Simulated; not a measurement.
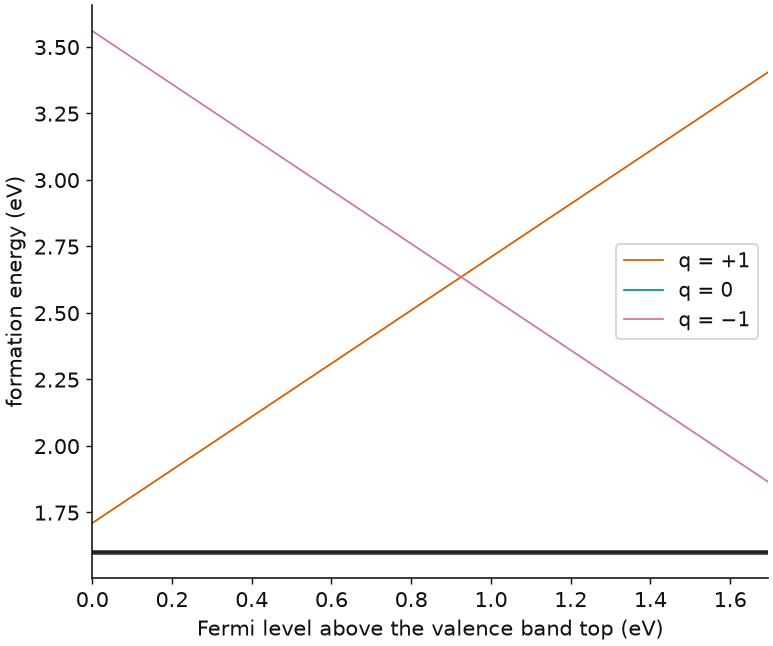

Calculation: charge states of a point defect in a periodic supercell, each relaxed, energies over the elements' standard states with the Fermi level at the host's valence band top, point-charge and potential alignment terms added, no band filling term, levels over that top; plane waves with PAW datasets; energies extrapolated to zero smearing. Level: PBE, allowed, no spin-orbit coupling.

- host atoms in supercell: 36
- wave cutoff: 420 eV
- k mesh: 2×2×2
- occupations: Gaussian
- smearing width: 0.01 eV
- k shift: (0.5, 0.5, 0.5) (mesh steps)
- start displacement: 0.05 Å
- defect kind: substitution
- removed element: As
- added element: Bi
- defect place: (0.3333, 0.6667, 0.3753) (fraction of the host cell vector)
- host gap: 1.695 eV
- static dielectric xx yy zz: (11.25, 11.25, 12.03)

Cell as given: a = 4.042 Å, b = 4.042 Å, c = 6.641 Å, α = 90.00°, β = 90.00°, γ = 120.00°; 4 atoms.

Caption: Formation energy of each charge state against the Fermi level for substitution (removed As, added Bi) in AlAs. The thick line follows the lowest charge state; the axis spans the host's computed gap.

Of the charges run, 0 is the lowest at every Fermi level in the gap, so no transition level between them lies inside it. Of the charges run, the lowest is 0 at the valence band top, 0 at mid-gap and 0 at the conduction band bottom, 1.70 eV higher. With the Fermi level at mid-gap the formation energy is 1.6 eV against the elements' standard states.

Note: a crossing between the sampled k points may be missed; bands overlap; the gap is small or closes, and spin-orbit coupling could change it; charged cell in a neutralising background; coarse k mesh; fractional moment from partly filled bands; narrow smearing for a metal; random start near the defect, other minima possible; small supercell; starting moments lost.

Wall times with 36 atoms in the input: PBE single point, 5.8 s on 4 threads of Intel Xeon 6975P-C (Granite Rapids); PBE relaxation (3 runs), 2.4 to 6.7 min each on 4 threads of Arm Neoverse V1. Launch command: `dft run input.yaml --threads 4 --pin off --max-ram 10240MiB --backend cpu --events-out ev --progress --plain --runs-dir out`. The times give a sense of scale, and aren't a controlled comparison. The machines were shared, so the times are rough. The program was a development build.
